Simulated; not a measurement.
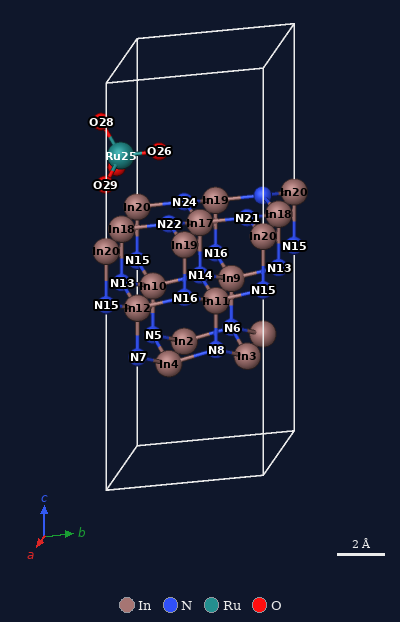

The structure as given in the input (ball-and-stick view of the cell of the calculation, with the vacuum cut short, seen slightly off an axis; atoms are numbered from 1 in the order of the input).

Single-point calculation, with input and output: In₁₂RuN₁₂O₄ (part 1 of 2)

The run: single-point calculation of In₁₂RuN₁₂O₄ (slab, 29 atoms in the cell). Method and program: DFT PBE, scalar-relativistic, plane waves, PAW, no spin polarisation.

The structure derives from a Materials Project entry. It belongs to a series of runs on one base structure; here: the whole at its places in the relaxed adsorbed structure. Figures and captions count atoms from 1; the log counts them from 0 in places.

The input:
```yaml
crystal:
  lattice:
    - [7.1401979597, 0.0, 0.0]
    - [-3.5700989799, 6.1835928212, 0.0]
    - [0.0, 0.0, 26.5331906239]
  atoms:
    - { symbol: In, position: [0.1666666667, 0.8333333333, 0.3015091593] }
    - { symbol: In, position: [0.1666666667, 0.3333333333, 0.3015091593] }
    - { symbol: In, position: [0.6666666667, 0.8333333333, 0.3015091593] }
    - { symbol: In, position: [0.6666666667, 0.3333333333, 0.3015091593] }
    - { symbol: "N", position: [0.3333333333, 0.1666666667, 0.3289745107] }
    - { symbol: "N", position: [0.3333333333, 0.6666666667, 0.3289745107] }
    - { symbol: "N", position: [0.8333333333, 0.1666666667, 0.3289745107] }
    - { symbol: "N", position: [0.8333333333, 0.6666666667, 0.3289745107] }
    - { symbol: In, position: [0.3333333333, 0.6666666667, 0.4113705647] }
    - { symbol: In, position: [0.3333333333, 0.1666666667, 0.4113705647] }
    - { symbol: In, position: [0.8333333333, 0.6666666667, 0.4113705647] }
    - { symbol: In, position: [0.8333333333, 0.1666666667, 0.4113705647] }
    - { symbol: "N", position: [0.5000052984, 0.0001856461, 0.4335355824] }
    - { symbol: "N", position: [0.4999162597, 0.4997811658, 0.4334939189] }
    - { symbol: "N", position: [0.0002039157, 0.0001746171, 0.4335126628] }
    - { symbol: "N", position: [-9.35925e-05, 0.4998225428, 0.4334161827] }
    - { symbol: In, position: [0.4995863405, 0.4984794344, 0.5220780886] }
    - { symbol: In, position: [0.5003542925, 0.0006262497, 0.5234959179] }
    - { symbol: In, position: [-0.0001062423, 0.4994258955, 0.5219194461] }
    - { symbol: In, position: [0.0009526699, 0.0005020053, 0.5235937556] }
    - { symbol: "N", position: [0.6664755682, 0.832308805, 0.5340462126] }
    - { symbol: "N", position: [0.6675566493, 0.3340085832, 0.5362521104] }
    - { symbol: "N", position: [0.1666096471, 0.8323599894, 0.5343015634] }
    - { symbol: "N", position: [0.1670229636, 0.3340641049, 0.5360579313] }
    - { symbol: Ru, position: [0.7782949581, 1.0489876712, 0.666732929] }
    - { symbol: O, position: [0.9130899575, 1.3203046957, 0.676952837] }
    - { symbol: O, position: [0.5510899412, 0.9785490671, 0.6319859841] }
    - { symbol: O, position: [0.7115053106, 0.9111922325, 0.722071418] }
    - { symbol: O, position: [0.9350222417, 0.9807585242, 0.6312244022] }
basis:
  ecutwfc: 420
kpoints:
  mp_grid: { grid: [3, 3, 1] }
hamiltonian:
  xc: pbe
scf:
  occupations: { method: gaussian, width: 0.1 }
output:
  forces: true
  eigenvalues: true
  write_density: true
  volumetric_format: npy
efield:
  axis: 3
  dipole_correction: true
  ramp_width: 0.04
```

Launch command:
```bash
dft run input.yaml --threads 4 --pin off --max-ram 10240MiB --backend cpu --events-out ev --progress --plain --runs-dir out
```

Log:
```
Engine: dft, aarch64-unknown-linux-gnu
Pseudopotentials: kind: paw
Pseudopotential: In, paw, valence charge 13, recommended cutoff 420 eV (normal), In.paw
Pseudopotential: N, paw, valence charge 5, recommended cutoff 420 eV (normal), N.paw
Pseudopotential: Ru, paw, valence charge 16, recommended cutoff 420 eV (normal), Ru.paw
Pseudopotential: O, paw, valence charge 6, recommended cutoff 420 eV (normal), O.paw
Functional definition: PBE
  parameter kappa = 0.804
  parameter beta = 0.06672455060314922
  exchange = pbe_x(kappa = kappa, mu = beta*pi^2/3)
  correlation = pbe_c(beta = beta)
Crystal: 29 atoms, lattice volume = 1171.495 Å³
Basis set: ecut = 420 eV, 22871 PW (Γ), exchange–correlation on 96×96×360 points (8 copies of the dense FFT grid, shifted against one another)
Bands: 157, of which v1, the nominal top of the filled ones, is band 128 counted from 1 (127 counted from 0)
Symmetry: 1 space group operations
Space group: P1 (ITA 1), of the structure as read, at distance tolerance 1.1e-4 Å
k-points: 5 of 9 (time reversal used)
Non-local potential: In, projectors of the file, l = 0: 2, l = 1: 2, l = 2: 2, l = 3: 2
Non-local potential: N, projectors of the file, l = 0: 2, l = 1: 2, l = 2: 1
Non-local potential: Ru, projectors of the file, l = 0: 3, l = 1: 2, l = 2: 2, l = 3: 1
Non-local potential: O, projectors of the file, l = 0: 2, l = 1: 2, l = 2: 1
PAW form: soft (Blöchl's): semilocal exchange-correlation on the pseudo side does not see the compensation charge
PAW one-centre angular grid: In, 590 points (default); XC on 64 Gauss nodes
PAW one-centre angular grid: N, 110 points (default); XC on 64 Gauss nodes
PAW one-centre angular grid: Ru, 590 points (default); XC on 64 Gauss nodes
PAW one-centre angular grid: O, 110 points (default); XC on 64 Gauss nodes
Initial density: superposition of atomic densities (neutral atoms: chi_scale 0, normalization atom), corrected by the library's trained network
Initial wavefunctions: pseudopotential atomic-orbital guess
Functional: x = pbe(κ = 0.804, μ = 0.2195149727645171), c = pbe(β = 0.06672455060314922)
SCF iter   1: F=—  HF=-79912.390560 eV  |F-HF|=—  |Δ(HF+E_count)|=         —  Δρ=1.22e-2  dr2=7.04e0  ethr=1.77e-3  p=-0.707 e·Å  D=-1.09e-1 V/Å  ΔV_dip=2.90 eV  dr2_dipole=2.17e0  V_vac-E_F(+/−)=6.65/3.75 eV  ⟨swp⟩=7.8  Hψ=3633  notcnv=0  defer=11
efield: sawtooth ramp at fractional position 0.9918 (placed from the atoms, in the widest stretch of the axis that holds none; the zero of the levels goes with the place), width 0.0400; the density the first Hamiltonian is built on has a dipole p = -0.707 e·Å; the dipole correction subtracts the counter field D = -1.09e-1 V/Å, which shifts the + side's vacuum level by +2.90 eV against the − side's; the planar-averaged density in the ramp window peaks in size at 6.8e-5 e/Å³
preconditioner: auto → LDOS  [insulator: Δε(μ)=0.135 eV  Ē_g=13.202 eV  σ=0.100 eV  W_gap=0.50  n_scr=190 (ndim 8)  ℏωp=17.1 eV  f_vac=0.567  D(μ)=5.41/eV (n_scr^D=6)  ε∞_Penn≈2.7  β→1.0]
SCF iter   2: F=—  HF=-79915.290389 eV  |F-HF|=—  |Δ(HF+E_count)|=    2.90e0  Δρ=5.11e-2  dr2=1.33e2  ethr=1.77e-3  p=-0.922 e·Å  D=-1.42e-1 V/Å  ΔV_dip=3.78 eV  dr2_dipole=1.59e1  V_vac-E_F(+/−)=6.50/2.72 eV  ⟨swp⟩=3.0  Hψ=2217  notcnv=0  defer=111  recentre
SCF iter   3: F=—  HF=-79912.213638 eV  |F-HF|=—  |Δ(HF+E_count)|=    3.08e0  Δρ=8.23e-3  dr2=3.62e0  ethr=1.77e-3  p=-0.741 e·Å  D=-1.15e-1 V/Å  ΔV_dip=3.04 eV  dr2_dipole=1.05e0  V_vac-E_F(+/−)=6.64/3.60 eV  ⟨swp⟩=3.0  Hψ=1560  notcnv=0  defer=25
SCF iter   4: F=—  HF=-79912.345656 eV  |F-HF|=—  |Δ(HF+E_count)|=   1.32e-1  Δρ=9.86e-3  dr2=2.19e0  ethr=1.41e-3  p=-0.789 e·Å  D=-1.22e-1 V/Å  ΔV_dip=3.23 eV  dr2_dipole=1.31e-1  V_vac-E_F(+/−)=6.57/3.34 eV  ⟨swp⟩=2.0  Hψ=922  notcnv=0  defer=72
SCF iter   5: F=—  HF=-79912.111006 eV  |F-HF|=—  |Δ(HF+E_count)|=   2.35e-1  Δρ=2.40e-3  dr2=2.72e-1  ethr=8.55e-4  p=-0.803 e·Å  D=-1.24e-1 V/Å  ΔV_dip=3.29 eV  dr2_dipole=1.26e-1  V_vac-E_F(+/−)=6.63/3.34 eV  ⟨swp⟩=2.0  Hψ=1246  notcnv=0  defer=84
SCF iter   6: F=—  HF=-79912.102670 eV  |F-HF|=—  |Δ(HF+E_count)|=   8.34e-3  Δρ=1.76e-3  dr2=9.03e-2  ethr=1.06e-4  p=-0.784 e·Å  D=-1.21e-1 V/Å  ΔV_dip=3.21 eV  dr2_dipole=2.13e-2  V_vac-E_F(+/−)=6.57/3.35 eV  ⟨swp⟩=1.0  Hψ=905  notcnv=0  defer=70
SCF iter   7: F=—  HF=-79912.116834 eV  |F-HF|=—  |Δ(HF+E_count)|=   1.42e-2  Δρ=3.42e-3  dr2=1.78e-1  ethr=3.53e-5  p=-0.726 e·Å  D=-1.12e-1 V/Å  ΔV_dip=2.98 eV  dr2_dipole=2.81e-6  V_vac-E_F(+/−)=6.30/3.32 eV  ⟨swp⟩=2.0  Hψ=1363  notcnv=0  defer=70
SCF iter   8: F=—  HF=-79912.093427 eV  |F-HF|=—  |Δ(HF+E_count)|=   2.34e-2  Δρ=8.97e-4  dr2=2.62e-2  ethr=3.53e-5  p=-0.738 e·Å  D=-1.14e-1 V/Å  ΔV_dip=3.02 eV  dr2_dipole=4.95e-6  V_vac-E_F(+/−)=6.34/3.32 eV  ⟨swp⟩=2.0  Hψ=1558  notcnv=0  defer=85
SCF iter   9: F=—  HF=-79912.094163 eV  |F-HF|=—  |Δ(HF+E_count)|=   7.36e-4  Δρ=4.23e-4  dr2=9.53e-3  ethr=1.03e-5  p=-0.741 e·Å  D=-1.14e-1 V/Å  ΔV_dip=3.04 eV  dr2_dipole=4.67e-3  V_vac-E_F(+/−)=6.37/3.33 eV  ⟨swp⟩=1.8  Hψ=690  notcnv=0  defer=85
SCF iter  10: F=—  HF=-79912.094869 eV  |F-HF|=—  |Δ(HF+E_count)|=   7.06e-4  Δρ=3.14e-4  dr2=2.76e-3  ethr=3.72e-6  p=-0.751 e·Å  D=-1.16e-1 V/Å  ΔV_dip=3.08 eV  dr2_dipole=5.39e-4  V_vac-E_F(+/−)=6.40/3.32 eV  ⟨swp⟩=2.0  Hψ=860  notcnv=0  defer=85
SCF iter  11: F=—  HF=-79912.094882 eV  |F-HF|=—  |Δ(HF+E_count)|=   1.34e-5  Δρ=1.73e-4  dr2=9.13e-4  ethr=1.08e-6  p=-0.752 e·Å  D=-1.16e-1 V/Å  ΔV_dip=3.08 eV  dr2_dipole=1.30e-4  V_vac-E_F(+/−)=6.40/3.32 eV  ⟨swp⟩=2.2  Hψ=1207  notcnv=0  defer=85
SCF iter  12: F=—  HF=-79912.094955 eV  |F-HF|=—  |Δ(HF+E_count)|=   7.33e-5  Δρ=7.85e-5  dr2=1.67e-4  ethr=3.57e-7  p=-0.752 e·Å  D=-1.16e-1 V/Å  ΔV_dip=3.08 eV  dr2_dipole=1.07e-5  V_vac-E_F(+/−)=6.40/3.32 eV  ⟨swp⟩=1.8  Hψ=749  notcnv=0  defer=85
SCF iter  13: F=—  HF=-79912.095010 eV  |F-HF|=—  |Δ(HF+E_count)|=   5.50e-5  Δρ=1.09e-4  dr2=1.81e-4  ethr=6.53e-8  p=-0.752 e·Å  D=-1.16e-1 V/Å  ΔV_dip=3.08 eV  dr2_dipole=4.08e-8  V_vac-E_F(+/−)=6.40/3.32 eV  ⟨swp⟩=2.0  Hψ=1301  notcnv=0  defer=85
SCF iter  14: F=—  HF=-79912.094969 eV  |F-HF|=—  |Δ(HF+E_count)|=   4.10e-5  Δρ=2.52e-5  dr2=7.90e-6  ethr=6.53e-8  p=-0.752 e·Å  D=-1.16e-1 V/Å  ΔV_dip=3.08 eV  dr2_dipole=1.62e-7  V_vac-E_F(+/−)=6.40/3.32 eV  ⟨swp⟩=2.0  Hψ=1237  notcnv=0  defer=85
SCF iter  15: F=—  HF=-79912.095284 eV  |F-HF|=—  |Δ(HF+E_count)|=   3.15e-4  Δρ=1.29e-5  dr2=2.35e-6  ethr=3.09e-9  p=-0.753 e·Å  D=-1.16e-1 V/Å  ΔV_dip=3.08 eV  dr2_dipole=5.58e-8  V_vac-E_F(+/−)=6.40/3.32 eV  ⟨swp⟩=2.0  Hψ=1318  notcnv=0  defer=84
SCF iter  16: F=—  HF=-79912.095295 eV  |F-HF|=—  |Δ(HF+E_count)|=   1.06e-5  Δρ=5.95e-6  dr2=6.20e-7  ethr=9.18e-10  p=-0.753 e·Å  D=-1.16e-1 V/Å  ΔV_dip=3.08 eV  dr2_dipole=1.78e-9  V_vac-E_F(+/−)=6.40/3.32 eV  ⟨swp⟩=2.0  Hψ=1001  notcnv=0  defer=84
SCF iter  17: F=—  HF=-79912.095296 eV  |F-HF|=—  |Δ(HF+E_count)|=   1.29e-6  Δρ=4.03e-6  dr2=3.35e-7  ethr=2.42e-10  p=-0.753 e·Å  D=-1.16e-1 V/Å  ΔV_dip=3.08 eV  dr2_dipole=5.59e-9  V_vac-E_F(+/−)=6.40/3.32 eV  ⟨swp⟩=2.0  Hψ=1297  notcnv=0  defer=84
SCF iter  18: F=—  HF=-79912.095296 eV  |F-HF|=—  |Δ(HF+E_count)|=   5.48e-8  Δρ=3.12e-6  dr2=2.10e-7  ethr=1.31e-10  p=-0.753 e·Å  D=-1.16e-1 V/Å  ΔV_dip=3.08 eV  dr2_dipole=2.57e-9  V_vac-E_F(+/−)=6.40/3.32 eV  ⟨swp⟩=2.0  Hψ=1142  notcnv=0  defer=84
SCF iter  19: F=-79912.095297 eV  HF=-79912.095296 eV  |F-HF|=8.25e-7  |Δ(HF+E_count)|=   3.21e-7  Δρ=1.85e-6  dr2=7.79e-8  ethr=3.91e-11  p=-0.753 e·Å  D=-1.16e-1 V/Å  ΔV_dip=3.08 eV  dr2_dipole=1.03e-8  V_vac-E_F(+/−)=6.40/3.32 eV  ⟨swp⟩=15.6  Hψ=4158  notcnv=0
SCF 1 converged in 19 iterations: F = -79912.095297 eV  dr2 = 7.79e-8
  greatest PAW one-centre occupation: 0.997 electrons in one spin orbital (limit 2), on the Ru atom at site 24 (counted from 0), in its partial waves of l = 0
```

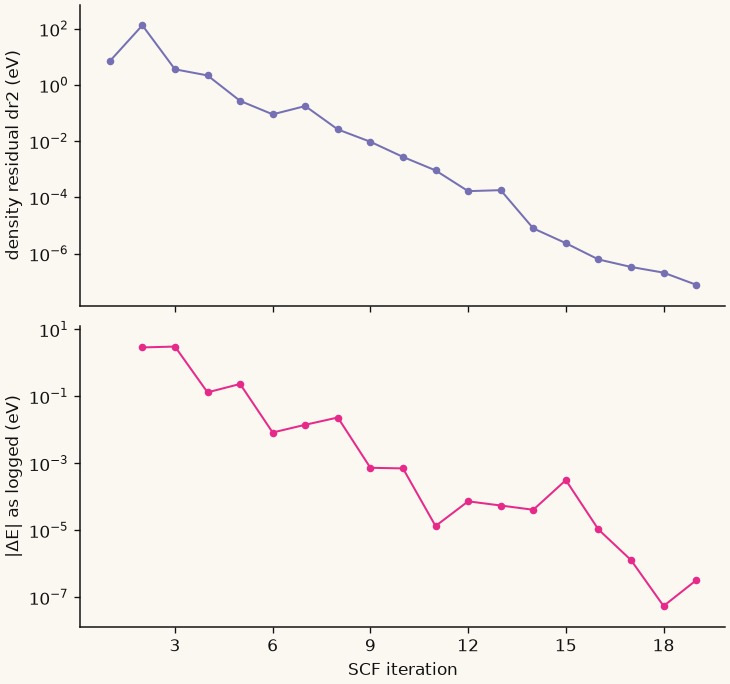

Convergence of the self-consistent field: density residual dr2 and size of the energy change against the SCF iteration. The residual comes down, with one marked jump up, by a factor of about 20, at step 2.

```
SCF converged after 19 iterations
Free energy (F): -79912.095297 eV
Harris-Foulkes:  -79912.095296 eV  (|F-HF|=8.25e-7)
Internal energy: -79911.986380 eV  (E = F + TS)
E sigma→0 (E₀):  -79912.040839 eV
Entropy (-TS):   -0.108916 eV (-3.756 meV/atom)
Fermi energy:    0.294777 eV
Dipole field:    D = -0.116302 V/Å  (p = -0.752947 e·Å, saw-weighted, corrected)
Work function:   Φ+ = 6.4047 eV   Φ− = 3.3188 eV
Levels:          The Fermi level and band energies are counted from a zero that moves with the ramp; work functions are not
--- Per-component energies (eV) ---
  E_band       = -2790.946009
  E_kinetic    = 5649.345955
  E_local      = -223340.127768  (includes V_loc(G=0)·N_el)
  E_nonlocal   = 5507.707675
  E_hartree    = 108191.718969
  E_xc         = -3762.318267
  E_vxc        = -2687.699504  (∫ρ·V_xc dr)
  E_paw        = -55494.788553  (= ΣΔE_a)
  E_vpaw       = -4259.929348  (= ΣTr[D̂ρ^β])
  E_aug_tail   = 0.010667  (compensation charges beyond the density's cutoff)
  E_efield     = 0.043784  (sawtooth field / dipole correction)
  E_vefield    = -43.641205  (∫n·V_field dr)
  E_ewald      = 83336.421158
  E_smearing   = -0.108916  (= −TS)
  E_closure    = -0.000000  (closes the sum)
  Σ components = -79912.095297   (vs F -79912.095297, Δ=0.00e0)
--- Forces (eV/Å), atoms counted from 1 ---
  atom   1  In    -0.00011792    -0.00134052     0.48137177
  atom   2  In    -0.00323478    -0.00092578     0.47502917
  atom   3  In     0.00008364     0.00291258     0.47739997
  atom   4  In     0.00312342    -0.00082829     0.47560717
  atom   5  N      0.00036917    -0.00061361    -1.33845486
  atom   6  N     -0.00008632     0.00065872    -1.31766040
  atom   7  N     -0.00031978    -0.00034071    -1.32664209
  atom   8  N      0.00024802     0.00028699    -1.31952901
  atom   9  In     0.00967953     0.05175980     0.85025021
  atom  10  In    -0.00047674    -0.04897250     0.84171975
  atom  11  In    -0.00779023     0.05456082     0.84845486
  atom  12  In     0.00344579    -0.06248376     0.85538568
  atom  13  N      0.00039366     0.00142169    -0.00101355
  atom  14  N      0.00008322     0.00122730    -0.00065118
  atom  15  N      0.00048293     0.00111745     0.00189657
  atom  16  N      0.00055754     0.00181351    -0.00054314
  atom  17  In    -0.00192651    -0.00221819    -0.00049155
  atom  18  In    -0.00099187    -0.00004211    -0.00047045
  atom  19  In     0.00166338    -0.00310850     0.00084028
  atom  20  In    -0.00044772     0.00177333    -0.00444881
  atom  21  N     -0.00132645    -0.00162532    -0.00047421
  atom  22  N      0.00017892    -0.00189861    -0.00027595
  atom  23  N     -0.00080798    -0.00023485     0.00003183
  atom  24  N     -0.00032616    -0.00097734     0.00259444
  atom  25  Ru     0.01419478     0.00823263     0.01909001
  atom  26  O     -0.00003435    -0.01783001    -0.01068589
  atom  27  O     -0.00923854     0.00145921    -0.00235965
  atom  28  O     -0.00002390     0.01005516    -0.01756911
  atom  29  O     -0.00735760     0.00612987     0.01159793
  max |Σ_I F_I| component: 3.11e-5 eV/Å
--- Band table (eV; the first three rows and the last of 5) ---
```

Timing: the PBE single point behind this (29 atoms in its input) took 50 s of wall time on 4 threads of Arm Neoverse V2, with a peak memory of 3.4 GiB. The host was shared, so the time is rough. The program was a development build.
